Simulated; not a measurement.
Read the following structure.

```
CELL_PARAMETERS angstrom
5.43919 0.00000 0.00000
0.00000 5.43919 0.00000
0.00000 0.00000 5.43919
ATOMIC_POSITIONS crystal
Ca 0.00000 0.00000 0.00000
F 0.25000 0.75000 0.75000
F 0.25000 0.25000 0.75000
Ca 0.00000 0.50000 0.50000
F 0.25000 0.25000 0.25000
F 0.25000 0.75000 0.25000
Ca 0.50000 0.00000 0.50000
F 0.75000 0.75000 0.25000
F 0.75000 0.25000 0.25000
Ca 0.50000 0.50000 0.00000
F 0.75000 0.25000 0.75000
F 0.75000 0.75000 0.75000
```

### Describe what this structure looks like.

Chemical formula CaF$_{2}$. It belongs to space group Fm-3m (No. 225) and has a face-centred cubic lattice. Type of structure: fluorite (CaF₂ type). Content of the cell: 4 Ca, 8 F (Z = 4). Ca bonds to eight F in a cubic arrangement at 2.36 Å. Each F atom is coordinated by four Ca in a tetrahedral arrangement at 2.36 Å. The bonds build a three-dimensional framework.

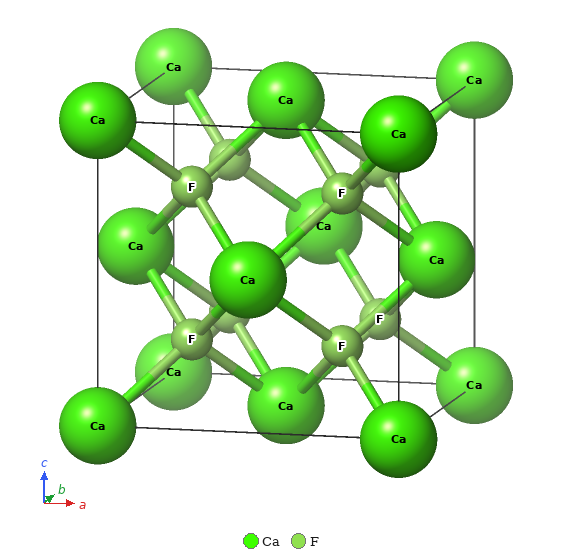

Ball-and-stick representation of a periodic structure, projected slightly off an axis. One conventional unit cell is framed, with atoms on its boundary repeated.

It goes back to a structure as deposited in the Crystallography Open Database. Earlier steps of the study may have refined or changed the cell and positions. The program was used for an electronic-structure calculation on it.

The r2SCAN single point behind this (3 atoms in its input) took 1.3 s (wall time) on 4 threads of Arm Neoverse N1. Command: `dft run input.yaml --threads 4 --pin off --max-ram 3686MiB --backend cpu --events-out ev --progress --plain --runs-dir out`. The host was shared, and the program was a development build.
